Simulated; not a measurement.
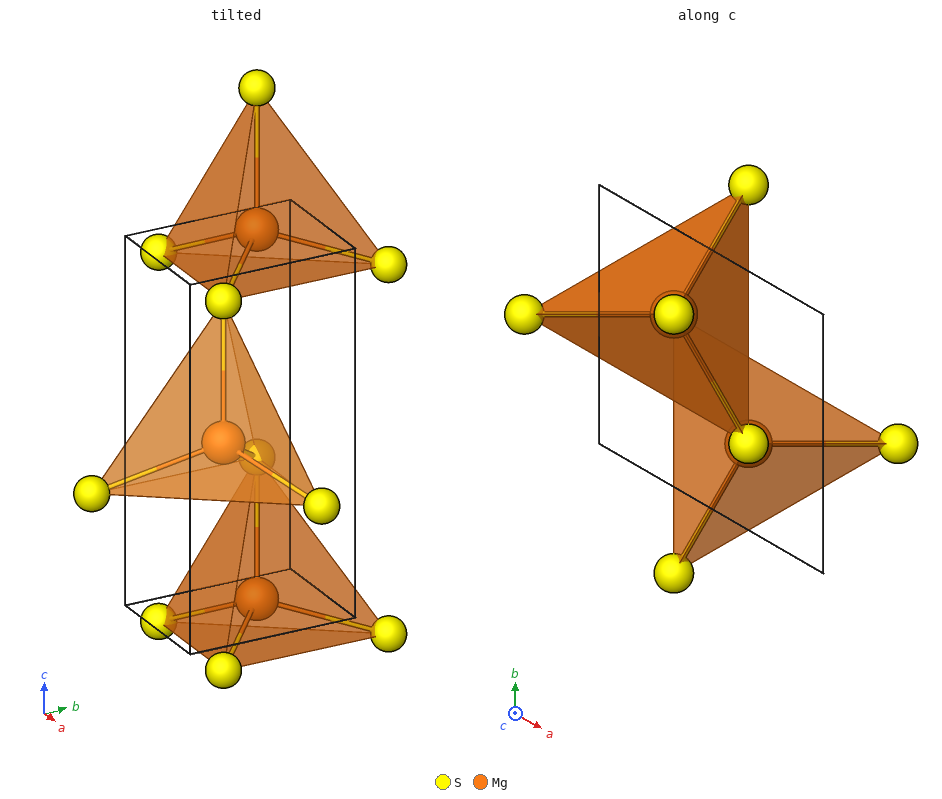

MgS, wurtzite, space group P6₃mc (No. 186), a = 4.035 Å, b = 4.035 Å, c = 6.432 Å, α = 90.00°, β = 90.00°, γ = 120.00°. Crystal structure, polyhedral style, seen slightly off an axis and along the c axis. Lines trace the edges of the conventional unit cell. Some atoms of the next cells are drawn as well. The cell is a structure listed in the Materials Project. It needn't be the stable form of this composition.

One fixed geometry was run with a growing share of exact exchange in a hybrid functional, screened with ω = 0.2 Å⁻¹. Alike in all runs: unnamed code; functional HSE06 form with a typed share of exact exchange; potentials built-in PAW; cutoff 420 eV; k mesh 4 × 4 × 2 on the run's cell of 4 atoms; occupations fermi-dirac, width 0.05 eV; no spin polarisation; no spin-orbit coupling.

| share of exact exchange | gap (eV) | pressure (GPa) |
| --- | --- | --- |
| 0.05 | 3.65 | 0.9 |
| 0.10 | 3.87 | 0.7 |
| 0.15 | ? | ? |
| 0.20 | 4.30 | 0.3 |
| 0.25 | 4.52 | 0.0 |
| 0.30 | 4.75 | -0.2 |
| 0.40 | 5.20 | -0.5 |
| 0.50 | 5.66 | -0.9 |

### Fit a straight line to the gaps given and fill in the missing row.

The line is gap = 3.42 eV + 4.45 eV × share, which gives 4.09 eV at 0.15. The run gave 4.08 eV and a pressure of 0.5 GPa.

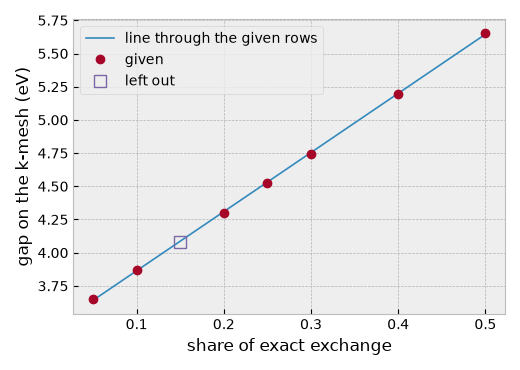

Gap against the share of exact exchange. Gaps are the least found among the computed k-points, which can miss the band edges.

Caveat: the k mesh is coarse (spacing up to 0.49 Å⁻¹), so the values aren't converged, least of all with exact exchange; the PAW data sets were made with another functional, which shifts forces and pressure a little.

Run times: 8 timed runs behind this (inputs of 4 atoms) took 4.1 to 6.3 s of wall time each (median 4.8 s), on 2 threads of AMD EPYC 9R45 (Zen 5). Launch command: `dft run input.yaml --threads 2 --pin off --max-ram 5632MiB --backend cpu --events-out ev --progress --plain --runs-dir out`. The hosts were shared, and the program was a development build.
